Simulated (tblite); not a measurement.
System: P₂Ru, space group Pnnm (No. 58).

Input file:
```
import json
import numpy as np
from ase.spacegroup import crystal
from tblite.ase import TBLite
from ase.units import GPa
from ase.eos import EquationOfState

# Pnnm: Ru 2a, P 4g
atoms = crystal(['Ru', 'P'],
    [[0.5000000000, 0.5000000000, 0.5000000000],
     [0.3383000000, 0.8727000000, 0.5000000000]],
    spacegroup=58, setting=1, cellpar=[5.1169, 5.8915, 2.8709, 90.0, 90.0, 90.0])
atoms = atoms.repeat((2, 1, 4))
calc = TBLite(method="GFN1-xTB", accuracy=1.0, electronic_temperature=580.2,
              max_iterations=150, mixer_damping=0.1, charge=0, multiplicity=1, verbosity=0)
atoms.calc = calc
cell0, V, E = atoms.cell[:].copy(), [], []
for x in [0.94, 0.96, 0.98, 1.0, 1.02, 1.04, 1.06]:
    atoms.set_cell(cell0 * x ** (1 / 3), scale_atoms=True)
    V.append(atoms.get_volume() / len(atoms))
    E.append(atoms.get_potential_energy() / len(atoms))
    print(f"V {V[-1]:.4f} A^3/atom  E {E[-1]:.6f} eV/atom")
out = dict(V=V, E=E)
try:
    v0, e0, b = EquationOfState(V, E, eos="birchmurnaghan").fit()
    print(f"V0 {v0:.4f} A^3/atom  B0 {b / GPa:.1f} GPa")
except (ValueError, RuntimeError) as err:
    print("no fit:", err)
json.dump(out, open("results.json", "w"))
```

Launched with:
```bash
python run.py
```

Calculation (tblite 0.8.0): tight-binding or semiempirical theory, no spin polarisation; energies at scaled volumes of the given cell, shape and fractions fixed, counted from the fit's minimum, third-order Birch-Murnaghan fit. Level: GFN1-xTB.

k mesh 1×1×1; occupations Fermi–Dirac; smearing width 0.05 eV; potentials the method's own minimal valence basis; program settings supercell 2,1,4, atoms in supercell 48.

Describe the result: the energy against volume. The volume takes the values 13.56, 13.85, 14.14, 14.42, 14.71, 15.00, 15.29 Å³/atom.

A third-order Birch–Murnaghan fit gives V0 = 14.20 Å³/atom, B0 = 187 GPa and B′ = 5.3. The energy is 18.68 meV/atom at volume 13.56 Å³/atom and 41.62 meV/atom at 15.29 Å³/atom; the lowest computed point is at volume 14.14 Å³/atom (0.18 meV/atom), in a single well.

| volume (Å³/atom) | energy (meV/atom) |
| --- | --- |
| 13.56 | 18.68 |
| 13.85 | 5.42 |
| 14.14 | 0.18 |
| 14.42 | 1.98 |
| 14.71 | 9.97 |
| 15.00 | 23.41 |
| 15.29 | 41.62 |

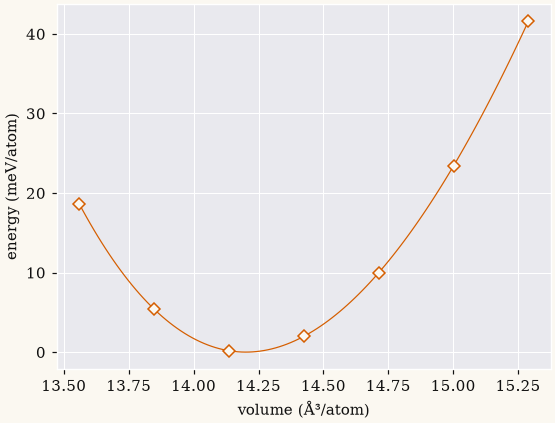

Keep in mind: gamma point supercell; settings unsound, not the property of this crystal; shape and atomic fractions are frozen while scaling, which makes layered, chain and framework solids too stiff.

Time and hardware: the tblite run behind this took 22 s of wall time on one thread of Intel Xeon Platinum 8488C (Sapphire Rapids). The host was shared with other jobs.
